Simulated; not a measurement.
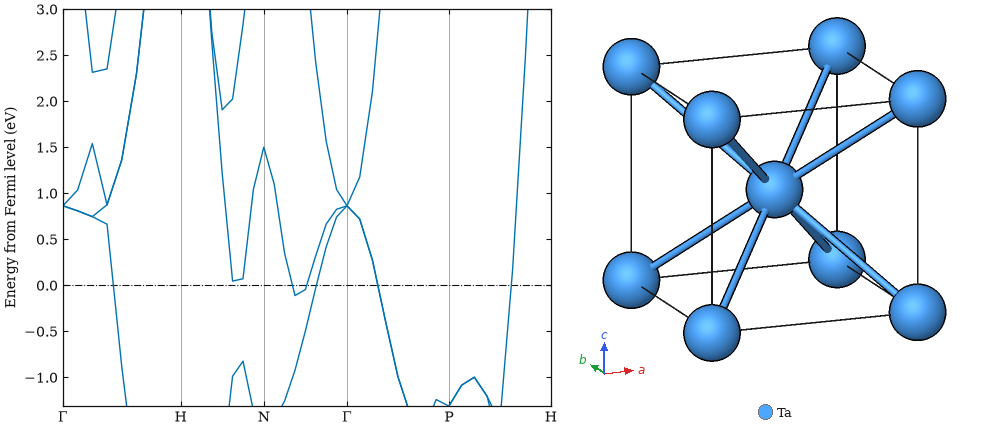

Band structure, beside the structure. Energies are counted from the Fermi level.

Calculation on bcc Ta, space group Im-3m, 1 atom in the primitive cell; cubic a = 3.303 Å.

r2SCAN, all-electron LAPW, no spin polarisation, no spin-orbit coupling, 11×11×11 k mesh, Fermi-Dirac smearing of 0.05 eV.

> Is there a gap at the Fermi level?

A metal: bands cross the Fermi level along this path.

Spin-orbit coupling is left out, which matters for Ta. Bands are joined in order of energy, so crossings between the computed points show as kinks or gaps.

Cost: the r2SCAN band structure behind this took 10 s (wall time) on one thread of Arm Neoverse V2, with a peak memory of 0.31 GiB. The host was shared, so the time is rough. The program was a development build.
